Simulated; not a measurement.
Run report: InW$_{8}$C$_{8}$, nudged elastic band (part 1 of 3)

System: InW$_{8}$C$_{8}$ (slab, 17 atoms in the cell).
Method: DFT LDA, scalar-relativistic, plane waves, PAW, PAW set soft_1, no spin polarisation.

The structure derives from an entry of the Crystallography Open Database. The input holds or restrains some coordinates. It belongs to a series of runs on one base structure; here: band between the two ends.

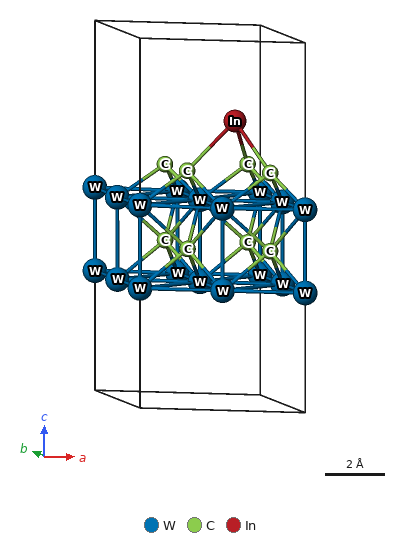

*The input geometry (ball-and-stick view of the cell of the calculation, with the vacuum cut short, seen slightly off an axis).*

**Results in brief**

| quantity | value |
| --- | --- |
| outcome | converged under the restraints of the input |
| highest image above the start | 0.308 eV |
| highest image above the end | 0.308 eV |
| electrons treated | 157 |
| hardware | 4 threads of Intel Xeon @ 2.50GHz (Skylake/Cascade Lake), 189 GiB of memory available, shared host |
| wall time | 48 min (CPU time 2.3 h) |
| peak memory | 4.2 GiB |

The program warns: the PAW datasets were made with another functional. Spin–orbit coupling is left out, which matters for W.

**Input**
```yaml
crystal:
  lattice:
    - [5.7877, 0.0, 0.0]
    - [-2.89385, 5.012295, 0.0]
    - [0.0, 0.0, 17.24485]
  atoms:
    - { symbol: W, position: [0.0, 0.0, 0.0579883] }
    - { symbol: C, position: [0.33311276, 0.16651059, 0.13319207] }
    - { symbol: W, position: [-0.00086832, -0.00061681, 0.22251689] }
    - { symbol: C, position: [0.33033133, 0.16498623, 0.28800341] }
    - { symbol: W, position: [0.0, 0.5, 0.0579883] }
    - { symbol: C, position: [0.33314373, 0.66653131, 0.13279853] }
    - { symbol: W, position: [-0.00167552, 0.49898163, 0.22055532] }
    - { symbol: C, position: [0.33247285, 0.66605598, 0.28313165] }
    - { symbol: W, position: [0.5, 0.0, 0.0579883] }
    - { symbol: C, position: [0.83312573, 0.16649859, 0.13319375] }
    - { symbol: W, position: [0.49954548, 0.00019422, 0.22055717] }
    - { symbol: C, position: [0.83356867, 0.16498949, 0.28800758] }
    - { symbol: W, position: [0.5, 0.5, 0.0579883] }
    - { symbol: C, position: [0.83312864, 0.6665412, 0.13319453] }
    - { symbol: W, position: [0.49954691, 0.49898867, 0.22055714] }
    - { symbol: C, position: [0.83356861, 0.66822054, 0.28800905] }
    - { symbol: In, position: [0.66586528, 0.33276094, 0.38327123] }
basis:
  ecutwfc: 420.0
kpoints:
  mp_grid: { grid: [5, 5, 1] }
hamiltonian:
  xc: lda
  pseudopotentials: { kind: paw, paw: { folder: soft_1 } }
scf:
  occupations: { method: gaussian, width: 0.05 }
  lower_state_search: "off"
neb:
  images: 5
  f_tol: 0.03
  initial_path: linear
  max_iterations: 27
  spring: 1.0
  constraints: [{ sites: [0, 4, 8, 12] }]
  final_atoms:
    - { symbol: W, position: [0.0, 0.0, 0.0579883] }
    - { symbol: C, position: [0.33314374, 0.16653133, 0.13279853] }
    - { symbol: W, position: [-0.00167551, -0.00101835, 0.22055532] }
    - { symbol: C, position: [0.33247286, 0.166056, 0.28313165] }
    - { symbol: W, position: [0.0, 0.5, 0.0579883] }
    - { symbol: C, position: [0.33311277, 0.66651061, 0.13319207] }
    - { symbol: W, position: [-0.00086831, 0.49938321, 0.22251689] }
    - { symbol: C, position: [0.33033134, 0.66498625, 0.28800341] }
    - { symbol: W, position: [0.5, 0.0, 0.0579883] }
    - { symbol: C, position: [0.83312865, 0.16654122, 0.13319453] }
    - { symbol: W, position: [0.49954692, -0.00101131, 0.22055714] }
    - { symbol: C, position: [0.83356862, 0.16822056, 0.28800905] }
    - { symbol: W, position: [0.5, 0.5, 0.0579883] }
    - { symbol: C, position: [0.83312574, 0.66649861, 0.13319375] }
    - { symbol: W, position: [0.49954549, 0.50019424, 0.22055717] }
    - { symbol: C, position: [0.83356868, 0.66498951, 0.28800758] }
    - { symbol: In, position: [0.66586529, 0.83276096, 0.38327123] }
  order_check: true
```

Launched with:
```bash
dft run input.yaml --threads 4 --pin off --max-ram 10240MiB --backend cpu --events-out ev --progress --plain --runs-dir out
```

**Output**
```
Warning: neb: disabling space-group detection — the band's intermediate images generally break the endpoint symmetry, so no spatial operation reduces the k-mesh or symmetrises the density, except that a semilocal band can use its path's symmetry ahead of convergence; time reversal is kept, so that k and −k are solved as one point where they differ and the mesh holds both, and exact exchange and, on two spinor components, a DFT+U term hold to it where the run has them: on two components no moment then forms, and a state that bears one, which a typed moment (crystal.atoms[].spin; refused beside efield: under a hybrid functional) reaches, can lie lower, under hf by electronvolts; crystal.symmetry.detect: false (a key that needs symmetry detection or time reversal refuses this as the deck is read) with time_reversal: false beside it drops time reversal too
Warning: [file] the record states the generating functional pbe (its physics header spells it `PBE`), which answers neither for hamiltonian.xc's functional nor for the lda family's — results may be inconsistent (PPs are generated against a specific XC)
Warning: [file] the record states the generating functional pbe (its physics header spells it `PBE`), which answers neither for hamiltonian.xc's functional nor for the lda family's — results may be inconsistent (PPs are generated against a specific XC)
Warning: [file] the record states the generating functional pbe (its physics header spells it `PBE`), which answers neither for hamiltonian.xc's functional nor for the lda family's — results may be inconsistent (PPs are generated against a specific XC)
Engine: dft, x86_64-unknown-linux-gnu
Pseudopotentials: kind: paw
Pseudopotential: W, paw, valence charge 14, recommended cutoff 420 eV (normal), [file]
Pseudopotential: C, paw, valence charge 4, recommended cutoff 420 eV (normal), [file]
Pseudopotential: In, paw, valence charge 13, recommended cutoff 420 eV (normal), [file]
Functional definition: SPW92
  exchange = slater_x
  correlation = pw_c
parallel-image band execution: 4 concurrent image workers
NEB image 0
Crystal: 17 atoms, lattice volume = 500.267 Å³
Basis set: ecut = 420 eV, 9837 PW (Γ)
Bands: 96, of which v1, the nominal top of the filled ones, is band 79 counted from 1 (78 counted from 0)
Symmetry: 1 space group operations
k-points: 13 of 25 (time reversal used)
Non-local potential: W, projectors of the file, l = 0: 3, l = 1: 2, l = 2: 2, l = 3: 1
Non-local potential: C, projectors of the file, l = 0: 2, l = 1: 2, l = 2: 1
Non-local potential: In, projectors of the file, l = 0: 2, l = 1: 2, l = 2: 2, l = 3: 1
PAW form: soft (Blöchl's): semilocal exchange-correlation on the pseudo side does not see the compensation charge
PAW frozen core: W, regenerated for the run's functional, and the local potential with it (the file was generated under x = pbe(κ = 0.804, μ = 0.2195149727645171), c = pbe(β = 0.06672455060314922))
PAW frozen core: C, regenerated for the run's functional, and the local potential with it (the file was generated under x = pbe(κ = 0.804, μ = 0.2195149727645171), c = pbe(β = 0.06672455060314922))
PAW frozen core: In, regenerated for the run's functional, and the local potential with it (the file was generated under x = pbe(κ = 0.804, μ = 0.2195149727645171), c = pbe(β = 0.06672455060314922))
PAW one-centre angular grid: W, 590 points (default); XC on 64 Gauss nodes
PAW one-centre angular grid: C, 110 points (default); XC on 64 Gauss nodes
PAW one-centre angular grid: In, 590 points (default); XC on 64 Gauss nodes
Initial density: superposition of atomic densities (neutral atoms: chi_scale 0, normalization atom)
Initial wavefunctions: pseudopotential atomic-orbital guess
Functional: x = slater, c = lda
SCF iter   1: F=—  HF=-88450.015586 eV  |F-HF|=—  |Δ(HF+E_count)|=         —  Δρ=9.09e-2  dr2=1.39e2  ethr=3.10e-3  ⟨swp⟩=8.9  Hψ=6144  notcnv=0  defer=35
preconditioner: auto → LDOS  [insulator: Δε(μ)=0.091 eV  Ē_g=8.760 eV  σ=0.050 eV  W_gap=0.79  n_scr=96 (ndim 8)  ℏωp=16.0 eV  f_vac=0.507  D(μ)=4.71/eV (n_scr^D=12)  ε∞_Penn≈4.3  β→1.0]
SCF iter   2: F=—  HF=-88478.889047 eV  |F-HF|=—  |Δ(HF+E_count)|=    2.89e1  Δρ=1.32e-1  dr2=3.92e2  ethr=3.10e-3  ⟨swp⟩=13.6  Hψ=7937  notcnv=0  defer=125  recentre
SCF iter   3: F=—  HF=-88433.218146 eV  |F-HF|=—  |Δ(HF+E_count)|=    4.57e1  Δρ=2.11e-2  dr2=6.53e0  ethr=3.10e-3  ⟨swp⟩=10.3  Hψ=5915  notcnv=0  defer=125
SCF iter   4: F=—  HF=-88432.526830 eV  |F-HF|=—  |Δ(HF+E_count)|=   6.91e-1  Δρ=6.80e-3  dr2=6.26e-1  ethr=3.10e-3  ⟨swp⟩=3.3  Hψ=1917  notcnv=0  defer=130
SCF iter   5: F=—  HF=-88432.458099 eV  |F-HF|=—  |Δ(HF+E_count)|=   6.87e-2  Δρ=2.75e-3  dr2=1.13e-1  ethr=3.99e-4  ⟨swp⟩=4.2  Hψ=1956  notcnv=0  defer=141
SCF iter   6: F=—  HF=-88432.450005 eV  |F-HF|=—  |Δ(HF+E_count)|=   8.09e-3  Δρ=1.43e-3  dr2=4.11e-2  ethr=7.17e-5  ⟨swp⟩=3.2  Hψ=1734  notcnv=0  defer=133
SCF iter   7: F=—  HF=-88432.448774 eV  |F-HF|=—  |Δ(HF+E_count)|=   1.23e-3  Δρ=6.33e-4  dr2=9.43e-3  ethr=2.61e-5  ⟨swp⟩=2.7  Hψ=1708  notcnv=0  defer=133
SCF iter   8: F=—  HF=-88432.449116 eV  |F-HF|=—  |Δ(HF+E_count)|=   3.42e-4  Δρ=3.18e-4  dr2=2.16e-3  ethr=6.01e-6  ⟨swp⟩=2.9  Hψ=1747  notcnv=0  defer=133
SCF iter   9: F=—  HF=-88432.449937 eV  |F-HF|=—  |Δ(HF+E_count)|=   8.21e-4  Δρ=1.27e-4  dr2=1.88e-4  ethr=1.37e-6  ⟨swp⟩=3.3  Hψ=1772  notcnv=0  defer=133
SCF iter  10: F=—  HF=-88432.450127 eV  |F-HF|=—  |Δ(HF+E_count)|=   1.90e-4  Δρ=5.19e-5  dr2=2.47e-5  ethr=1.20e-7  ⟨swp⟩=3.0  Hψ=2056  notcnv=0  defer=130
SCF iter  11: F=—  HF=-88432.450284 eV  |F-HF|=—  |Δ(HF+E_count)|=   1.57e-4  Δρ=2.10e-5  dr2=3.81e-6  ethr=1.58e-8  ⟨swp⟩=2.7  Hψ=1861  notcnv=0  defer=130
SCF iter  12: F=—  HF=-88432.450285 eV  |F-HF|=—  |Δ(HF+E_count)|=   5.54e-7  Δρ=1.03e-5  dr2=5.98e-7  ethr=2.43e-9  ⟨swp⟩=3.1  Hψ=2073  notcnv=0  defer=130
SCF iter  13: F=—  HF=-88432.450285 eV  |F-HF|=—  |Δ(HF+E_count)|=   4.83e-7  Δρ=4.68e-6  dr2=1.45e-7  ethr=3.81e-10  ⟨swp⟩=2.3  Hψ=1823  notcnv=0  defer=130
SCF iter  14: F=-88432.450285 eV  HF=-88432.450285 eV  |F-HF|=3.14e-9  |Δ(HF+E_count)|=   7.87e-8  Δρ=2.06e-6  dr2=2.90e-8  ethr=6.37e-11  ⟨swp⟩=5.8  Hψ=4483  notcnv=0
SCF 1 converged in 14 iterations: F = -88432.450285 eV  dr2 = 2.90e-8
  greatest PAW one-centre occupation: 0.999 electrons in one spin orbital (limit 2), on the W atom at site 2 (counted from 0), in its partial waves of l = 0
NSCF: frozen V_eff on 13 k-points
NEB image 6
SCF iter   1: F=—  HF=-88450.015724 eV  |F-HF|=—  |Δ(HF+E_count)|=         —  Δρ=9.09e-2  dr2=1.39e2  ethr=3.10e-3  ⟨swp⟩=8.9  Hψ=6162  notcnv=0  defer=36
SCF iter   2: F=—  HF=-88478.829343 eV  |F-HF|=—  |Δ(HF+E_count)|=    2.88e1  Δρ=1.32e-1  dr2=3.91e2  ethr=3.10e-3  ⟨swp⟩=12.5  Hψ=7497  notcnv=0  defer=125  recentre
SCF iter   3: F=—  HF=-88433.217200 eV  |F-HF|=—  |Δ(HF+E_count)|=    4.56e1  Δρ=2.11e-2  dr2=6.56e0  ethr=3.10e-3  ⟨swp⟩=10.0  Hψ=5942  notcnv=0  defer=124
SCF iter   4: F=—  HF=-88432.528272 eV  |F-HF|=—  |Δ(HF+E_count)|=   6.89e-1  Δρ=6.81e-3  dr2=6.28e-1  ethr=3.10e-3  ⟨swp⟩=3.2  Hψ=1920  notcnv=0  defer=130
SCF iter   5: F=—  HF=-88432.458341 eV  |F-HF|=—  |Δ(HF+E_count)|=   6.99e-2  Δρ=2.76e-3  dr2=1.15e-1  ethr=4.00e-4  ⟨swp⟩=4.2  Hψ=1954  notcnv=0  defer=141
SCF iter   6: F=—  HF=-88432.449935 eV  |F-HF|=—  |Δ(HF+E_count)|=   8.41e-3  Δρ=1.43e-3  dr2=4.12e-2  ethr=7.29e-5  ⟨swp⟩=3.2  Hψ=1727  notcnv=0  defer=133
SCF iter   7: F=—  HF=-88432.448780 eV  |F-HF|=—  |Δ(HF+E_count)|=   1.16e-3  Δρ=6.36e-4  dr2=9.51e-3  ethr=2.63e-5  ⟨swp⟩=2.7  Hψ=1709  notcnv=0  defer=133
SCF iter   8: F=—  HF=-88432.449113 eV  |F-HF|=—  |Δ(HF+E_count)|=   3.33e-4  Δρ=3.20e-4  dr2=2.18e-3  ethr=6.06e-6  ⟨swp⟩=3.0  Hψ=1817  notcnv=0  defer=133
[...]
  greatest PAW one-centre occupation: 0.999 electrons in one spin orbital (limit 2), on the W atom at site 6 (counted from 0), in its partial waves of l = 0
NSCF: frozen V_eff on 13 k-points
NEB end point (image 0): max|allowed force component| = 2.015e-2 eV/Å (the criterion of neb.relax_end_points is 1.000e-2)
NEB end point (image 6): max|allowed force component| = 2.014e-2 eV/Å (the criterion of neb.relax_end_points is 1.000e-2)
NEB image 1
preconditioner: auto → LDOS  [insulator: Δε(μ)=0.119 eV  Ē_g=8.771 eV  σ=0.050 eV  W_gap=0.81  n_scr=96 (ndim 8)  ℏωp=16.0 eV  f_vac=0.507  D(μ)=6.26/eV (n_scr^D=38)  ε∞_Penn≈4.3  β→1.0]
NEB image 2
preconditioner: auto → LDOS  [insulator: Δε(μ)=0.058 eV  Ē_g=8.794 eV  σ=0.050 eV  W_gap=0.57  n_scr=96 (ndim 8)  ℏωp=16.0 eV  f_vac=0.507  D(μ)=6.76/eV (n_scr^D=38)  ε∞_Penn≈4.3  β→1.0]
NEB image 3
preconditioner: auto → LDOS  [metal: Δε(μ)=0.029 eV  Ē_g=8.807 eV  σ=0.050 eV  W_gap=0.31  n_scr=96 (ndim 8)  ℏωp=16.0 eV  f_vac=0.507  D(μ)=4.79/eV (n_scr^D=24)  β→1.0]
NEB image 4
preconditioner: auto → LDOS  [insulator: Δε(μ)=0.059 eV  Ē_g=8.794 eV  σ=0.050 eV  W_gap=0.57  n_scr=96 (ndim 8)  ℏωp=16.0 eV  f_vac=0.507  D(μ)=6.76/eV (n_scr^D=38)  ε∞_Penn≈4.3  β→1.0]
NEB image 5
NEB iter   1: max|band force component| = 5.947e0 eV/Å  barrier→ = 1.4953 eV  barrier← = 1.4953 eV  Δτ_max = 0.1997 Å  (95 SCF iters)
NEB image 1
Initial density: handed on by an earlier stage of this run
Initial wavefunctions: those handed on with the density
preconditioner: auto → LDOS  [metal: Δε(μ)=0.008 eV  Ē_g=7.938 eV  σ=0.050 eV  W_gap=0.09  n_scr=96 (ndim 8)  ℏωp=16.0 eV  f_vac=0.518  D(μ)=15.67/eV (n_scr^D=108)  β→1.0]
NEB image 2
preconditioner: auto → LDOS  [metal: Δε(μ)=0.002 eV  Ē_g=7.926 eV  σ=0.050 eV  W_gap=0.02  n_scr=96 (ndim 8)  ℏωp=16.0 eV  f_vac=0.516  D(μ)=16.33/eV (n_scr^D=108)  β→1.0]
NEB image 3
preconditioner: auto → LDOS  [metal: Δε(μ)=0.027 eV  Ē_g=7.931 eV  σ=0.050 eV  W_gap=0.28  n_scr=96 (ndim 8)  ℏωp=16.0 eV  f_vac=0.514  D(μ)=14.55/eV (n_scr^D=108)  β→1.0]
NEB image 4
preconditioner: auto → LDOS  [metal: Δε(μ)=0.002 eV  Ē_g=7.925 eV  σ=0.050 eV  W_gap=0.02  n_scr=96 (ndim 8)  ℏωp=16.0 eV  f_vac=0.516  D(μ)=16.35/eV (n_scr^D=120)  β→1.0]
NEB image 5
preconditioner: auto → LDOS  [metal: Δε(μ)=0.008 eV  Ē_g=7.938 eV  σ=0.050 eV  W_gap=0.09  n_scr=96 (ndim 8)  ℏωp=16.0 eV  f_vac=0.519  D(μ)=15.68/eV (n_scr^D=108)  β→1.0]
NEB iter   2: max|band force component| = 2.251e0 eV/Å  barrier→ = 0.7234 eV  barrier← = 0.7234 eV  Δτ_max = 0.1975 Å  (48 SCF iters)
[... from here on the SCF iterations and repeated set-up lines of each step are left out, up to the last step ...]
NEB image 1
NEB image 2
NEB image 3
NEB image 4
NEB image 5
NEB iter   3: max|band force component| = 7.707e-1 eV/Å  barrier→ = 0.4765 eV  barrier← = 0.4765 eV  Δτ_max = 0.2000 Å  (43 SCF iters)
NEB image 1
NEB image 2
NEB image 3
NEB image 4
NEB image 5
NEB iter   4: max|band force component| = 3.786e-1 eV/Å  barrier→ = 0.3569 eV  barrier← = 0.3569 eV  CI = image 3  Δτ_max = 0.2000 Å  (40 SCF iters)
NEB image 1
NEB image 2
NEB image 3
NEB image 4
NEB image 5
NEB iter   5: max|band force component| = 2.620e-1 eV/Å  barrier→ = 0.3099 eV  barrier← = 0.3099 eV  CI = image 3  Δτ_max = 0.1981 Å  (38 SCF iters)
NEB image 1
NEB image 2
NEB image 3
NEB image 4
NEB image 5
NEB iter   6: max|band force component| = 3.379e-1 eV/Å  barrier→ = 0.3199 eV  barrier← = 0.3199 eV  CI = image 3  Δτ_max = 0.1009 Å  (40 SCF iters)
NEB image 1
NEB image 2
NEB image 3
NEB image 4
NEB image 5
NEB iter   7: max|band force component| = 3.087e-1 eV/Å  barrier→ = 0.3222 eV  barrier← = 0.3222 eV  CI = image 3  Δτ_max = 0.1328 Å  (39 SCF iters)
NEB image 1
NEB image 2
NEB image 3
NEB image 4
NEB image 5
```
